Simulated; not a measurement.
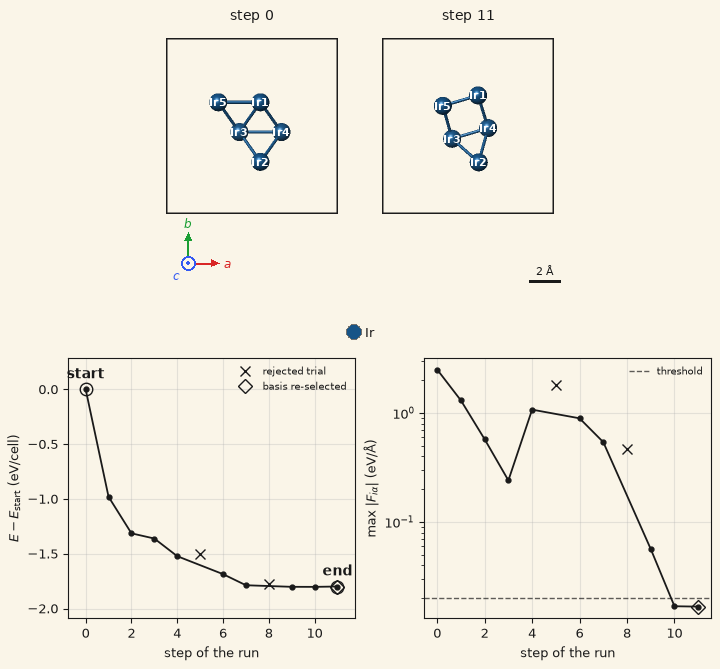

First and last geometry of a relaxation of a wire of composition Ir, with the history of the run. The picture is a ball-and-stick view of the 3 repeat of the cell, with the vacuum cut short, seen along the c axis.

Case: wire along [1 1 0], 5 atoms a period.

The calculation used DFT PBE, scalar-relativistic, plane waves, PAW. (plane-wave cutoff 420 eV; k-point mesh 1 × 1 × 20; occupations gaussian; smearing width 0.05 eV; no spin polarisation; cell relaxed at fixed a, b, alpha, beta, gamma; force threshold 0.02 eV/Å; at most 45 steps)

### What do the curves and the structures tell?

It converged. After 8 accepted moves (11 points after the start) the energy has fallen by 1.799 eV per cell of the calculation. Largest force component: 2.5 eV/Å at the start, 0.017 eV/Å at the end. The line search rejected the trial steps at points 5, 8 of the run, counted from 0. At 1 point the geometry stayed and the basis and grid were re-selected for the new cell (energy shift of 3.3 meV per cell of the calculation at most each time). Ir4 moves most relative to the centre of the atoms: 0.66 Å. Along the periodic axis the drawn cell goes c 8.211 → 7.738 Å (−5.8 %). Near-neighbour distances that change, for instance: Ir1–Ir3 2.737 → 3.527 Å, Ir1–Ir5 2.737 → 2.388 Å, Ir3–Ir4 2.737 → 2.438 Å, Ir1–Ir4 2.737 → 2.570 Å. Among the angles between lasting bonds that change: Ir1–Ir5–Ir3 60.0° → 90.6°, Ir4–Ir1–Ir5 120.0° → 90.5°, Ir3–Ir2–Ir4 90.0° → 84.3°.

Limits of the set-up: the k-point mesh may be coarse for a cell with partly filled bands.

Cost: the PBE cell relaxation behind this (5 atoms in its input) needed 2.2 min of wall time on 4 threads of Arm Neoverse V1, with a peak memory of 0.93 GiB. Launch command: `dft run input.yaml --threads 4 --pin off --max-ram 11264MiB --backend cpu --events-out ev --progress --plain --runs-dir out`. The host was shared, and the program was a development build.
